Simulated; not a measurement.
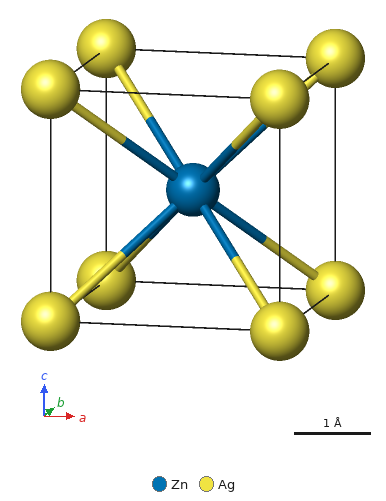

Phonons of crystalline ZnAg, space group Pm-3m (No. 221), at the zone centre. Style: ball-and-stick. Shown: the cell of the calculation, slightly off an axis.

All numbers below come from DFT PBEsol, scalar-relativistic, plane waves, PAW.

Input
```yaml
crystal:
  lattice:
    - [3.1176290039, 0.0, 0.0]
    - [0.0, 3.1176290039, 0.0]
    - [0.0, 0.0, 3.1176290039]
  atoms:
    - { symbol: Zn, position: [0.5, 0.5, 0.5] }
    - { symbol: Ag, position: [0.0, 0.0, 0.0] }
basis:
  ecutwfc: 420
kpoints:
  mp_grid: { grid: [14, 14, 14] }
hamiltonian:
  xc: pbesol
scf:
  occupations: { method: fermi_dirac, width: 0.15 }
output:
  eigenvalues: true
phonons:
  method: dfpt
  eigenvectors: true
```

Run as
```bash
dft run input.yaml --threads 1 --pin off --max-ram 3072MiB --backend cpu --events-out ev --progress --plain --runs-dir out
```

The frequencies depend somewhat on the k-mesh and the smearing.

Q: Give the spectrum at this point.

A: The calculation's cell holds 2 atoms, so there are 3 optical modes, in 1 level. The optical modes span T₁u. No level is unstable.

| level | symmetry | frequency (cm⁻¹) | activity |
| --- | --- | --- | --- |
| 1 | T₁u | 162 | infrared-active |

In this calculation the crystal has no gap, so free carriers would screen its infrared response.

The modes drawn as arrows (one member of each degenerate set):

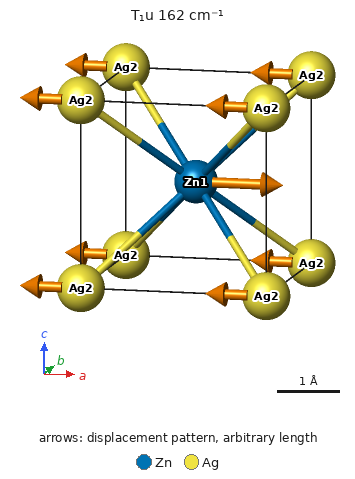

Time and hardware: a run of the PBEsol phonon calculation behind this took 49 s of wall time on one thread of Arm Neoverse V1, with a peak memory of 0.78 GiB. The host was shared, so the time is rough. The program was a development build.
